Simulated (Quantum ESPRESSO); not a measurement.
# WC (P1) in Quantum ESPRESSO: single point with vdW-DF2

Aim: the single point of WC with vdW-DF2.

Program: Quantum ESPRESSO 7.5. These are calculated values, not measurements. Logs are shortened: lines on timing, memory, paths and dates and some standing lists are left out, and cuts for length are marked.

### Step 1. The crystal as given

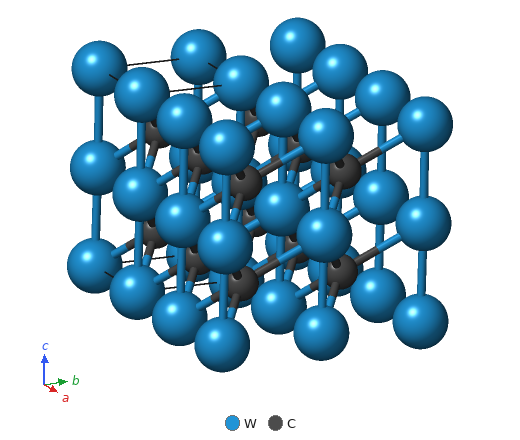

The structure, seen slightly off an axis (tungsten blue, carbon dark grey).

### Step 2. Single point, vdW-DF2

run.py

```python
import numpy as np
from ase.calculators.espresso import Espresso, EspressoProfile
from ase.io import read

atoms = read('WC.cif')

input_data = {
    'control': {'calculation': 'scf', 'prefix': 'pwscf', 'outdir': './tmp', 'tprnfor': True, 'tstress': True, 'disk_io': 'nowf'},
    'system': {'ecutwfc': 55.0, 'ecutrho': 440.0, 'nbnd': 26, 'input_dft': 'vdw-df2', 'occupations': 'smearing', 'smearing': 'mp', 'degauss': 0.00999582},
    'electrons': {'conv_thr': 8e-10, 'electron_maxstep': 120, 'mixing_beta': 0.5},
}
pseudopotentials = {'W': 'W_pbe_v1.2.uspp.F.UPF', 'C': 'C.pbe-n-kjpaw_psl.1.0.0.UPF'}
profile = EspressoProfile(command='pw.x', pseudo_dir='pseudo')
dft = Espresso(profile=profile, input_data=input_data, pseudopotentials=pseudopotentials, kpts=(11, 9, 6), koffset=(0, 0, 0))
atoms.calc = dft

print(f'energy {atoms.get_potential_energy():.8f} eV')
print('forces (eV/A)')
print(np.round(atoms.get_forces(), 6))
print('stress (eV/A^3, Voigt)')
print(np.round(atoms.get_stress(), 8))
print(f'Fermi level {dft.get_fermi_level():.4f} eV')
```

WC.cif

```cif
data_WC
_cell_length_a 2.62700884
_cell_length_b 3.23535506
_cell_length_c 4.74827823
_cell_angle_alpha 96.83535573
_cell_angle_beta 86.48828197
_cell_angle_gamma 113.12634457
_space_group_name_H-M_alt 'P1'
_space_group_name_Hall 'P 1'
_space_group_IT_number 1
loop_
_space_group_symop_operation_xyz
'x,y,z'
loop_
_atom_site_label
_atom_site_type_symbol
_atom_site_symmetry_multiplicity
_atom_site_Wyckoff_symbol
_atom_site_fract_x
_atom_site_fract_y
_atom_site_fract_z
_atom_site_occupancy
W1 W 1 a 0.0034484800 0.0015497300 0.9998895500 1
W2 W 1 a 0.0044462200 0.0080533100 0.4973108200 1
C1 C 1 a 0.6646102600 0.3208196800 0.2473819700 1
C2 C 1 a 0.6608283700 0.3362439500 0.7554176600 1
```

Potentials or basis: SSSP 1.3 efficiency PBE.

The run is started by

```console
> OMP_NUM_THREADS=1 python run.py
```

The log of the run:

```text
energy -4860.52955414 eV
forces (eV/A)
[[ 0.885718 -4.014552 -3.608878]
 [ 0.497403 -3.647607 -0.733843]
 [-1.022845  4.274177  2.988055]
 [-0.360276  3.387981  1.354666]]
stress (eV/A^3, Voigt)
[-0.96212451 -0.07967955 -1.68027802 -0.02073751  0.08399306  0.02058785]
Fermi level 24.4271 eV
```

espresso.pwi:

```text
&CONTROL
   calculation      = 'scf'
   tstress          = .true.
   tprnfor          = .true.
   outdir           = './tmp'
   prefix           = 'pwscf'
   disk_io          = 'nowf'
   pseudo_dir       = 'pseudo'
/
&SYSTEM
   nbnd             = 26
   ecutwfc          = 55.0
   ecutrho          = 440.0
   occupations      = 'smearing'
   degauss          = 0.00999582
   smearing         = 'mp'
   input_dft        = 'vdw-df2'
   ntyp             = 2
   nat              = 4
   ibrav            = 0
/
&ELECTRONS
   electron_maxstep = 120
   conv_thr         = 8e-10
   mixing_beta      = 0.5
/
&IONS
/
&CELL
/
&FCP
/
&RISM
/
ATOMIC_SPECIES
W 183.84 W_pbe_v1.2.uspp.F.UPF
C 12.011 C.pbe-n-kjpaw_psl.1.0.0.UPF

K_POINTS automatic
11 9 6  0 0 0

CELL_PARAMETERS angstrom
2.62700884000000 0.00000000000000 0.00000000000000
-1.27071808108526 2.97536517467530 0.00000000000000
0.29084474320490 -0.49029145004550 4.71393357811226

ATOMIC_POSITIONS angstrom
W 0.2979025369 -0.4856262847 4.7134129241  
W 0.1460870104 -0.2198657049 2.3442901732  
C 1.4102154056 0.8332664384 1.1661421750  
C 1.5284399581 0.6300737191 3.5609886730
```

espresso.pwo:

```text
This program is part of the open-source Quantum ESPRESSO suite
     for quantum simulation of materials; please cite
         "P. Giannozzi et al., J. Phys.:Condens. Matter 21 395502 (2009);
         "P. Giannozzi et al., J. Phys.:Condens. Matter 29 465901 (2017);
         "P. Giannozzi et al., J. Chem. Phys. 152 154105 (2020);
     in publications or presentations arising from this work. More details at

Warning: card &CELL ignored
Warning: card &FCP ignored
Warning: card &RISM ignored

     file C.pbe-n-kjpaw_psl.1.0.0.UPF: wavefunction(s)  2S 2P renormalized

     IMPORTANT: XC functional enforced from input :
     Exchange-correlation= VDW-DF2
                           (   1   4  13   0   2   0   0)
     Any further DFT definition will be discarded
     Please, verify this is what you really want

     G-vector sticks info
     --------------------
     sticks:   dense  smooth     PW     G-vecs:    dense   smooth      PW
     Sum         981     491    159                38795    13711    2489

     Using Slab Decomposition

     bravais-lattice index     =            0
     lattice parameter (alat)  =       4.9643  a.u.
     unit-cell volume          =     248.6462 (a.u.)^3
     number of atoms/cell      =            4
     number of atomic types    =            2
     number of electrons       =        36.00
     number of Kohn-Sham states=           26
     kinetic-energy cutoff     =      55.0000  Ry
     charge density cutoff     =     440.0000  Ry
     scf convergence threshold =      8.0E-10
     mixing beta               =       0.5000
     number of iterations used =            8  plain     mixing
     Exchange-correlation= VDW-DF2
                           (   1   4  13   0   2   0   0)

     celldm(1)=   4.964327  celldm(2)=   0.000000  celldm(3)=   0.000000
     celldm(4)=   0.000000  celldm(5)=   0.000000  celldm(6)=   0.000000

     crystal axes: (cart. coord. in units of alat)
               a(1) = (   1.000000   0.000000   0.000000 )
               a(2) = (  -0.483713   1.132606   0.000000 )
               a(3) = (   0.110713  -0.186635   1.794411 )

     reciprocal axes: (cart. coord. in units 2 pi/alat)
               b(1) = (  1.000000  0.427080 -0.017279 )
               b(2) = ( -0.000000  0.882920  0.091832 )
               b(3) = (  0.000000 -0.000000  0.557286 )

     PseudoPot. # 1 for W  read from file:
     W_pbe_v1.2.uspp.F.UPF
     Pseudo is Ultrasoft + core correction, Zval = 14.0
     Generated by new atomic code, or converted to UPF format
     Using radial grid of  923 points,  8 beta functions with:
                l(1) =   0
                l(2) =   0
                l(3) =   0
                l(4) =   1
                l(5) =   1
                l(6) =   2
                l(7) =   2
                l(8) =   3
     Q(r) pseudized with  6 coefficients,  rinner =    1.350   1.350   1.350
                                                       1.350   1.350   1.350
                                                       1.350

     PseudoPot. # 2 for C  read from file:
     C.pbe-n-kjpaw_psl.1.0.0.UPF
     Pseudo is Projector augmented-wave + core cor, Zval =  4.0
     Generated using "atomic" code by A. Dal Corso  v.5.1
     Shape of augmentation charge: PSQ
     Using radial grid of 1073 points,  4 beta functions with:
                l(1) =   0
                l(2) =   0
                l(3) =   1
                l(4) =   1
     Q(r) pseudized with 0 coefficients

     atomic species   valence    mass     pseudopotential
     W                14.00   183.84000     W ( 1.00)
     C                 4.00    12.01100     C ( 1.00)

     No symmetry found

   Cartesian axes

     site n.     atom                  positions (alat units)
         1        W      tau(   1) = (   0.1133999  -0.1848590   1.7942128  )
         2        W      tau(   2) = (   0.0556096  -0.0836943   0.8923800  )
         3        C      tau(   3) = (   0.5368141   0.3171921   0.4439049  )
         4        C      tau(   4) = (   0.5818176   0.2398445   1.3555298  )

     number of k points=   298  Methfessel-Paxton smearing, width (Ry)=  0.0100

     Number of k-points >= 100: set verbosity='high' to print them.

     Dense  grid:    38795 G-vectors     FFT dimensions: (  36,  45,  60)

     Smooth grid:    13711 G-vectors     FFT dimensions: (  24,  30,  45)

     Initial potential from superposition of free atoms

     starting charge      35.7992, renormalised to      36.0000

     negative rho (up, down):  1.240E-01 0.000E+00

     %%%%%%%%%%%%%%%%%%%%%%%%%%%%%%%%%%%%%%%%%%%%%%%%%%%%%%%%%%%%%%%%%%%%%%%%
     %                                                                      %
     % You are using vdW-DF, which was implemented by the Thonhauser group. %
     % Please cite the following two papers that made this development      %
     % possible and the two reviews that describe the various versions:     %
     %                                                                      %
     %   T. Thonhauser et al., PRL 115, 136402 (2015).                      %
     %   T. Thonhauser et al., PRB 76, 125112 (2007).                       %
     %   K. Berland et al., Rep. Prog. Phys. 78, 066501 (2015).             %
     %   D.C. Langreth et al., J. Phys.: Condens. Matter 21, 084203 (2009). %
     %                                                                      %
     % If you are calculating stress with vdW-DF, please also cite:         %
     %                                                                      %
     %   R. Sabatini et al., J. Phys.: Condens. Matter 24, 424209 (2012).   %
     %                                                                      %
     %%%%%%%%%%%%%%%%%%%%%%%%%%%%%%%%%%%%%%%%%%%%%%%%%%%%%%%%%%%%%%%%%%%%%%%%

     %%%%%%%%%%%%%%%%%%%%%%%%%%%%%%%%%%%%%%%%%%%%%%%%%%%%%%%%%%%%%%%%%%%%%%%%
     %                                                                      %
     %  vdW-DF NEWS:                                                        %
     %                                                                      %
     %  * vdW-DF3 is now available. DOI: 10.1021/acs.jctc.0c00471           %
     %    use with input_dft = 'vdW-DF3-opt1' or 'vdW-DF3-opt2'             %
     %                                                                      %
     %  * Unscreened and range-separated hybrid vdW-DF-cx functionals       %
     %    DOI: 10.1063/1.4986522 and 10.1088/1361-648X/ac2ad2               %
     %    use with input_dft = 'vdW-DF-cx0'    and 'vdW-DF-ahcx'            %
     %  * Unscreened and range-separated hybrid vdW-DF2-b86r functionals    %
     %    DOI: 10.1063/1.4986522 and DOI: 10.1103/PhysRevX.12.041003        %
     %    use with input_dft = 'vdW-DF2-br0' and 'vdW-DF2-ahbr'             %
     %                                                                      %
     %%%%%%%%%%%%%%%%%%%%%%%%%%%%%%%%%%%%%%%%%%%%%%%%%%%%%%%%%%%%%%%%%%%%%%%%

     Starting wfcs are   34 randomized atomic wfcs

     Self-consistent Calculation

     iteration #  1     ecut=    55.00 Ry     beta= 0.50
     Davidson diagonalization with overlap
     ethr =  1.00E-02,  avg # of iterations =  2.0

     negative rho (up, down):  1.283E-01 0.000E+00

     total energy              =    -356.73081215 Ry
     estimated scf accuracy    <       1.40575082 Ry

     iteration #  2     ecut=    55.00 Ry     beta= 0.50
     Davidson diagonalization with overlap
     ethr =  3.90E-03,  avg # of iterations =  2.1

     negative rho (up, down):  1.324E-01 0.000E+00

     total energy              =    -357.10969283 Ry
     estimated scf accuracy    <       0.68906988 Ry

     iteration #  3     ecut=    55.00 Ry     beta= 0.50
     Davidson diagonalization with overlap
     ethr =  1.91E-03,  avg # of iterations =  1.5

     negative rho (up, down):  1.344E-01 0.000E+00

     total energy              =    -357.23645841 Ry
     estimated scf accuracy    <       0.01333439 Ry

     iteration #  4     ecut=    55.00 Ry     beta= 0.50
     Davidson diagonalization with overlap
     ethr =  3.70E-05,  avg # of iterations =  3.0
[... 46 lines left out ...]
     negative rho (up, down):  1.371E-01 0.000E+00

     total energy              =    -357.24236425 Ry
     estimated scf accuracy    <       0.00000012 Ry

     iteration # 10     ecut=    55.00 Ry     beta= 0.50
     Davidson diagonalization with overlap
     ethr =  3.19E-10,  avg # of iterations =  3.2

     negative rho (up, down):  1.371E-01 0.000E+00

     total energy              =    -357.24236430 Ry
     estimated scf accuracy    <          7.1E-09 Ry

     iteration # 11     ecut=    55.00 Ry     beta= 0.50
     Davidson diagonalization with overlap
     ethr =  1.97E-11,  avg # of iterations =  2.6

     negative rho (up, down):  1.371E-01 0.000E+00

     End of self-consistent calculation

     Number of k-points >= 100: set verbosity='high' to print the bands.

     the Fermi energy is    24.4271 ev

!    total energy              =    -357.24236431 Ry
     estimated scf accuracy    <          4.3E-10 Ry
     smearing contrib. (-TS)   =       0.00001467 Ry
     internal energy E=F+TS    =    -357.24237898 Ry

     The total energy is F=E-TS. E is the sum of the following terms:
     one-electron contribution =     -16.27644423 Ry
     hartree contribution      =      36.45633215 Ry
     xc contribution           =     -94.78287317 Ry
     ewald contribution        =    -269.44819940 Ry
     one-center paw contrib.   =     -13.19119434 Ry

     convergence has been achieved in  11 iterations

     negative rho (up, down):  1.371E-01 0.000E+00

     Forces acting on atoms (cartesian axes, Ry/au):

     atom    1 type  1   force =     0.03444896   -0.15614124   -0.14036303
     atom    2 type  1   force =     0.01934589   -0.14186932   -0.02854197
     atom    3 type  2   force =    -0.03978235    0.16623905    0.11621686
     atom    4 type  2   force =    -0.01401249    0.13177151    0.05268813

     Total force =     0.360062     Total SCF correction =     0.000036

     Computing stress (Cartesian axis) and pressure

     negative rho (up, down):  1.371E-01 0.000E+00
          total   stress  (Ry/bohr**3)                   (kbar)     P=     1453.75
   0.01047886  -0.00022423  -0.00091480         1541.49      -32.99     -134.57
  -0.00022423   0.00086782   0.00022586          -32.99      127.66       33.23
  -0.00091480   0.00022586   0.01830054         -134.57       33.23     2692.10

=------------------------------------------------------------------------------=
   JOB DONE.
=------------------------------------------------------------------------------=
```

Wall time 2.3 min (1 thread of AMD EPYC 9R45 (Zen 5), shared host); peak memory 0.51 GiB.

Results:

| Item | Value |
| --- | --- |
| Free energy | -4860.5300 eV |
| Pressure | 145.4 GPa |
| Largest force | 5.470 eV/Å |
| Band gap on the k mesh | none (metal or under the smearing width) |

Forces on the atoms (eV/Å):
```
W    0.886 -4.015 -3.609
W    0.497 -3.648 -0.734
C   -1.023  4.274  2.988
C   -0.360  3.388  1.355
```

Caveat: the potentials were made for another functional, which shifts forces and pressure; the cell as given lies far from equilibrium; so large a pressure means that the cell lies far from this level's equilibrium, or that cutoff or potentials fall short. Spin-orbit coupling is left out, which matters for the levels of W.
